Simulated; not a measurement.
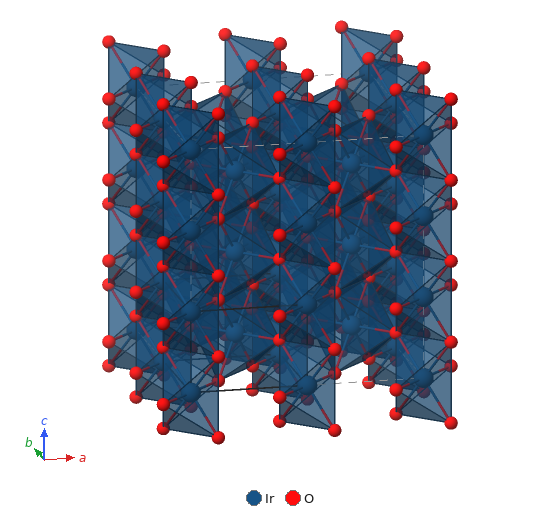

Polyhedra are drawn about Ir (bonds: Ir–O below 2.3 Å); other atoms are plain spheres.

System IrO2 (space group P4_2/mnm, No. 136); source of the atomic positions: the end point of a relaxation at a target pressure of 2 GPa with the program, DFT PBE, scalar-relativistic, plane waves, PAW.

**What figure surrounds each Ir atom, and what does it share with the other drawn polyhedra?**

Ir: IrO6 octahedron, sharing edges with two neighbours and corners with eight neighbours.

**What is the connectivity of the polyhedra: isolated, groups, chains, layers or framework?**

They form a three-dimensional framework of corner- and edge-sharing octahedra.

Cost: the run behind this (6 atoms in its input) took 80 s on one thread of Arm Neoverse V1, with a peak memory of 0.45 GiB. The host was shared with other jobs. The program was a development build.
